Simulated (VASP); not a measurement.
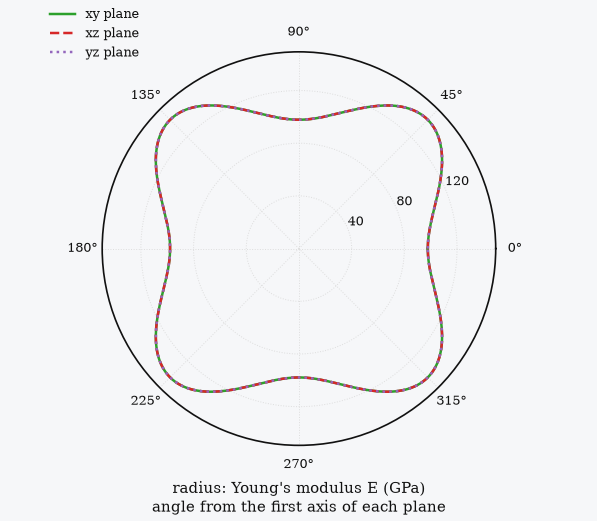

The plot gives the computed Young's modulus as a function of direction in the xy, xz and yz planes.

Calculation (VASP 6.6.1): plane-wave DFT, no spin polarisation; elastic constants in Voigt order on the axes of the given cell. Level: PBEsol.

For which of these solids was it computed?
A. ZnS, F-43m (No. 216), 19.3 Å³/atom
B. AlN, P6_3mc (No. 186), 10.5 Å³/atom
C. GaP, F-43m (No. 216), 20.1 Å³/atom

Answer. C, GaP: E along x, y, z: 97.8, 97.8, 97.8 GPa. The others give: AlN, E along x, y, z: 316, 316, 310 GPa; ZnS, E along x, y, z: 58.1, 58.1, 58.1 GPa.

Timing: 3 timed runs behind this (PBEsol elastic-constant; inputs of 2 to 4 atoms) took 7.7 to 42 min of wall time each, on one MPI rank of various AMD EPYC and Intel Xeon processors. The hosts were shared, so the times are rough.
